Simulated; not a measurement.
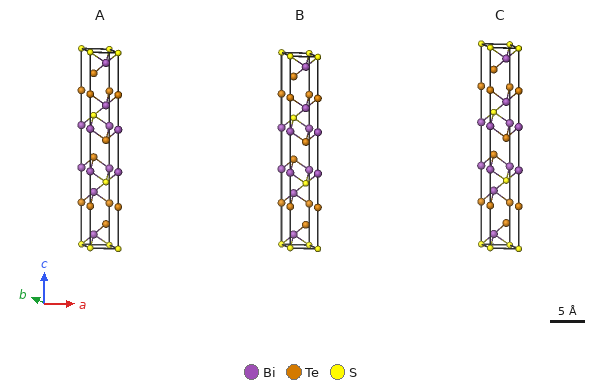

3 geometries from one relaxation of crystalline Bi2Te2S (set up in R-3m) (coarse preliminary run), in shuffled order. Style: ball-and-stick. Shown: the conventional cell (3 times the calculation's cell), slightly off an axis. Lengths and directions refer to the drawn axes.

All numbers below come from DFT PBE+D3(BJ), scalar-relativistic, plane waves, PAW. (plane-wave cutoff 420 eV; k-point mesh 6 × 6 × 6; occupations gaussian; smearing width 0.1 eV; no spin polarisation; cell and atoms relaxed; force threshold 0.05 eV/Å; at most 70 steps)

Q: Order the frames from highest to lowest energy.

A: C, B, A. They are steps 0, 1, 4, at +31.3 meV per atom, +26.8 meV per atom relative to the last. The energy falls by 31.3 meV per atom in 3 accepted moves (4 points after the start). Largest force component: 0.72 eV/Å at the start, 0.014 eV/Å at the end. Pressure: −3.68 GPa at the start and −0.05 GPa at the end. The SCF was repeated once at an unchanged geometry on a basis and grid sized afresh for the cell, which shifted the energy by 0.3 meV per atom at most. The largest moves relative to the cell, 0.056 Å, are those of Te atoms. Largest moves by element: Te 0.056 Å, Bi 0.008 Å. S stays in place. The drawn cell changes as follows: a = b 4.325 → 4.249 Å (−1.8 %), c 30.071 → 29.375 Å (−2.3 %); the volume changes by −5.7 %. Some distances before and after: Bi–Te 3.129 → 3.038 Å, Bi–S 3.058 → 2.994 Å. The space group stays R-3m (No. 166). The run took 27 s on 2 threads of Arm Neoverse V2, with other jobs on the host, peak memory 0.54 GiB.
